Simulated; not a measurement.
# Single-point calculation, with input and output: Ba5Ti6O15 (part 3 of 3)

Ba5Ti6O15 (slab, 26 atoms in the cell); DFT PBE, scalar-relativistic, plane waves, PAW, no spin polarisation; cutoff 420 eV, 6×6×1 k-mesh, Gaussian smearing of 0.05 eV. The structure derives from an entry of the Crystallography Open Database. It belongs to a series of runs on one base structure; here: (0 2 1) slab cut from the bulk.

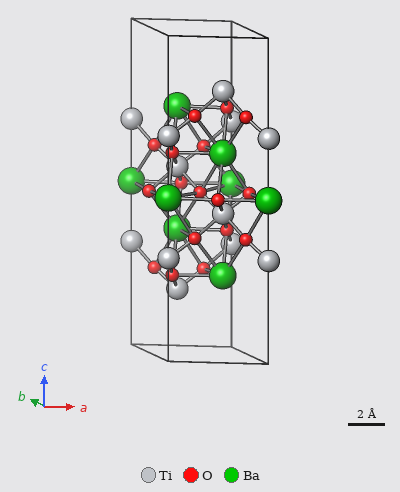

Figure 1. The input geometry (ball-and-stick view of the cell of the calculation, with the vacuum cut short, seen slightly off an axis). An atom can appear more than once, as a periodic image.

Output, continued:
```
  k-point 2: bands = ["-54.5934", "-54.5636", "-54.5594", "-54.5572", "-54.4144", "-54.3908", "-30.9994", "-30.9733", "-30.9640", "-30.9052", "-30.8956", "-30.8869", "-30.8844", "-30.8616", "-30.8477", "-30.8452", "-30.8364", "-30.8353", "-30.7582", "-30.6747", "-30.6741", "-30.6551", "-30.5887", "-30.5477", "-24.0315", "-23.9707", "-23.1741", "-23.1239", "-23.0669", "-15.2860", "-15.1602", "-15.0709", "-14.9155", "-14.7710", "-14.7409", "-14.6815", "-14.5025", "-14.4835", "-14.4617", "-14.4485", "-14.4195", "-14.4171", "-14.3787", "-14.3496", "-9.3486", "-9.3229", "-9.3092", "-9.2782", "-9.1222", "-9.0289", "-8.6493", "-8.5659", "-8.4969", "-8.4391", "-8.3786", "-8.3166", "-8.2814", "-8.2525", "-8.1786", "-2.3692", "-2.1952", "-2.1328", "-1.9139", "-1.9007", "-1.8491", "-1.6670", "-1.6413", "-1.5508", "-1.4690", "-1.4038", "-1.3370", "-1.2358", "-1.1514", "-1.0799", "-1.0463", "-1.0000", "-0.9715", "-0.9466", "-0.9147", "-0.8420", "-0.7771", "-0.7347", "-0.5995", "-0.5743", "-0.4707", "-0.4650", "-0.3221", "-0.2408", "-0.2391", "-0.0886", "0.1895", "0.2266", "0.4077", "0.4127", "0.5607", "0.5836", "0.6481", "0.6519", "0.7469", "0.8079", "0.8667", "0.9807", "1.1209", "1.3599", "3.7300", "3.8847", "3.9702", "4.1319", "4.3089", "4.3967", "4.4171", "4.5182", "4.5252", "4.6138", "4.8567", "4.9497", "4.9936", "5.0065", "5.1738", "5.2380", "5.2830", "5.3647", "5.4438", "5.5146", "5.5288", "5.5905", "5.6078", "5.8062", "6.4875", "6.6174", "6.7629", "7.0097"]
  k-point 12: bands = ["-54.5934", "-54.5636", "-54.5594", "-54.5573", "-54.4144", "-54.3908", "-30.9994", "-30.9732", "-30.9648", "-30.9049", "-30.8951", "-30.8935", "-30.8790", "-30.8616", "-30.8475", "-30.8448", "-30.8366", "-30.8350", "-30.7582", "-30.6761", "-30.6742", "-30.6542", "-30.5887", "-30.5478", "-24.0285", "-23.9676", "-23.1616", "-23.1160", "-23.0797", "-15.2591", "-15.1979", "-15.0781", "-14.9591", "-14.9177", "-14.7581", "-14.6219", "-14.5436", "-14.5121", "-14.4891", "-14.4300", "-14.4247", "-14.3908", "-14.3853", "-14.3420", "-9.3311", "-9.2977", "-9.2393", "-9.1484", "-9.0266", "-8.9805", "-8.5357", "-8.4984", "-8.4319", "-8.4019", "-8.3329", "-8.3103", "-8.2241", "-8.1934", "-8.1429", "-2.3143", "-2.2307", "-2.1637", "-2.0425", "-1.9750", "-1.8804", "-1.7860", "-1.7361", "-1.6531", "-1.6074", "-1.5172", "-1.4170", "-1.3831", "-1.2407", "-1.1644", "-1.0711", "-1.0522", "-1.0103", "-0.9670", "-0.9145", "-0.8191", "-0.7742", "-0.7501", "-0.6779", "-0.5715", "-0.5039", "-0.4228", "-0.2893", "-0.2148", "-0.1094", "0.0292", "0.1432", "0.1924", "0.2932", "0.3781", "0.4456", "0.5216", "0.5685", "0.6534", "0.6824", "0.7156", "0.7972", "0.9359", "0.9893", "1.2401", "4.0078", "4.0282", "4.1280", "4.1922", "4.2076", "4.3302", "4.4183", "4.5329", "4.6275", "4.6580", "4.7053", "4.8643", "5.0099", "5.0422", "5.1587", "5.2307", "5.2825", "5.3363", "5.4280", "5.4559", "5.5235", "5.5643", "5.6414", "5.7104", "6.4360", "6.5953", "6.7400", "6.9054"]
```

Summary:

```csv
quantity,value
outcome,converged
electrons treated,212
free energy,−53290.4022 eV
"work function, top face",3.57 eV
"work function, bottom face",3.48 eV
Fermi energy,4.001 eV
gap on the k-point mesh,none (metallic)
work function (upper face),3.57 eV
largest force (length of the vector),4.603 eV/Å
hardware,"4 threads of Arm Neoverse V1, 24 GiB of memory available, shared host"
wall time,2 min (CPU time 7.9 min)
peak memory,2.6 GiB
```

Notes:

Warnings of the run: the exchange-correlation potential is rough where the density is thin.
